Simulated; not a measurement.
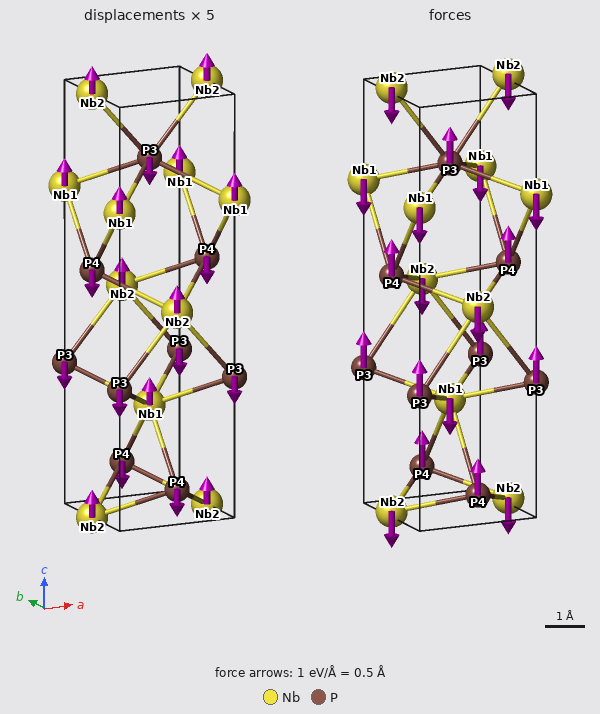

Left: a symmetric starting cell of NbP, with purple arrows for the displacements applied to it (without the part that the change of the cell carries along). Right: the displaced structure with the computed forces. Besides, the cell is strained by 0.0 % along c and +1.5 % across it (volume +3.0 %). The picture is a ball-and-stick view of the conventional cell (2 times the calculation's cell), seen from a free direction. Lengths and directions refer to the drawn axes.

The calculation used DFT PBEsol, scalar-relativistic, plane waves, PAW. Set-up: plane-wave cutoff 420 eV; k-point mesh 14 × 14 × 14; occupations gaussian; smearing width 0.05 eV; no spin polarisation.

Describe the distortion and the response.

Answer. Atoms are displaced by 0.15 Å relative to the cell: Nb1 0.15 Å along +c, P3 0.15 Å along −c. No relaxation follows. The starting cell wasn't computed here and needn't be at equilibrium, so pressure and forces aren't due to the change alone. The pressure is −8.9 GPa (not all of it need come from the change, since the unchanged cell can be under pressure at this level too). The principal stresses (compression positive) are −15.3 GPa along c and −5.7 GPa across it. The largest forces, 2 eV/Å, act on Nb1, Nb2, P3 and P4; on Nb2 it points along −c. The forces point straight back along the displacements (cosine −1.00). Among the bonded contacts that change: Nb–P 2.551 → 2.491 to 2.795 Å. The space group stays I4_1md (No. 109).

Time and hardware: the PBEsol single point behind this (4 atoms in its input) took 57 s of wall time on one thread (processor not recorded). The command was `dft run input.yaml --threads 1 --pin off --max-ram 1331MiB --backend cpu --events-out ev --progress --plain --runs-dir out`. The program was a development build.
